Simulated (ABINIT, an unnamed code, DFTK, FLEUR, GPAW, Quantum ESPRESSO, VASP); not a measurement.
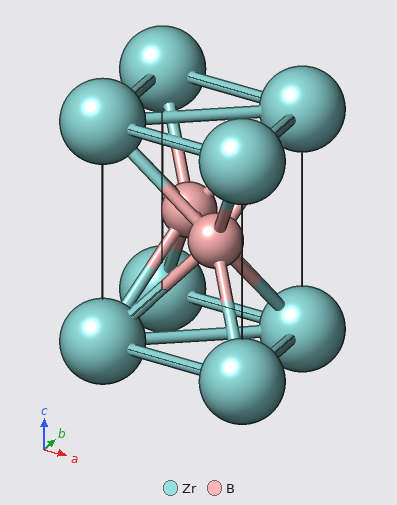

ZrB₂, AlB₂ type, space group P6/mmm (No. 191), a = 3.170 Å, b = 3.170 Å, c = 3.533 Å, α = 90.00°, β = 90.00°, γ = 120.00° (10.25 Å³/atom). Crystal structure, ball-and-stick style, seen slightly off an axis. The parallelepiped is the conventional unit cell. The cell is a structure as deposited in the Crystallography Open Database.

The cell was scaled uniformly, at fixed shape and fractional positions, in eight programs or potential sets. Alike in all runs: functional PBE; k mesh 10 × 10 × 8 on the run's cell of 3 atoms; occupations fermi-dirac, width 0.05 eV; no spin polarisation; no spin-orbit coupling.

Energies from GPAW (PAW data 1.2.1):

```tsv
volume (Å³/atom)	E − E(lowest point) (meV/atom)
9.634	31.06
9.839	13.45
10.044	3.33
10.249	0.00
10.454	2.82
10.659	11.22
10.864	24.66
```

Q: Fit a third-order Birch-Murnaghan equation of state to these points.

A: V0 = 10.25 Å³/atom, B0 = 240 GPa and B0′ = 3.9. V0 lies 0.1 % above the volume of the cell as given.

The same fit in all programs:

| program | V0 (Å³/atom) | B0 (GPa) | B0′ |
| --- | --- | --- | --- |
| GPAW (PAW data 1.2.1) | 10.25 | 240 | 3.9 |
| FLEUR (all-electron) | 10.29 | 239 | 3.9 |
| VASP (PBE potentials, release 64 Zr_sv, B) | ? | ? | ? |
| unnamed-code LAPW (all-electron) | 10.28 | 239 | 3.9 |
| ABINIT (JTH PAW PBE v2.0) | 10.28 | 239 | 3.9 |
| DFTK (PseudoDojo 0.4.1 standard) | 10.28 | 239 | 3.9 |
| unnamed code (unnamed-code PAW soft_1) | 10.28 | 239 | 3.9 |
| Quantum ESPRESSO (SSSP 1.3 efficiency) | 10.27 | 239 | 3.9 |

Q: What does VASP (PBE potentials, release 64 Zr_sv, B) give?

A: V0 = 10.29 Å³/atom, B0 = 239 GPa and B0′ = 3.9. The other rows span 10.25 to 10.29 Å³/atom and 239 to 240 GPa.

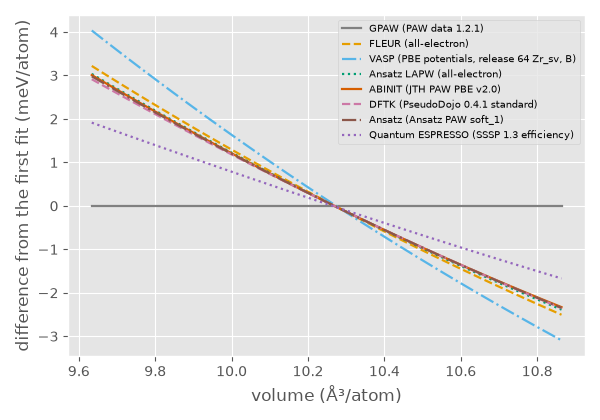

Each fitted curve, counted from its own minimum, less that of GPAW (PAW data 1.2.1). With one functional throughout, the spread comes from potentials, basis sets and numerical settings; B0′ is uncertain by a few tenths over so narrow a range.

Caveat: the cell was scaled at fixed shape and fractional positions, which overstates the stiffness of a crystal with free parameters, most of all of layers and chains.

Wall times with 3 atoms in the input, where recorded: PBE equation of state in the unnamed code (2 runs), 9.1 to 36 s each on 1 to 2 threads. They ran on various Arm Neoverse and Intel Xeon processors. Each time covers all that its run computed. The hosts were shared with other jobs. The unnamed code was a development build. Quantum ESPRESSO was version 7.5.
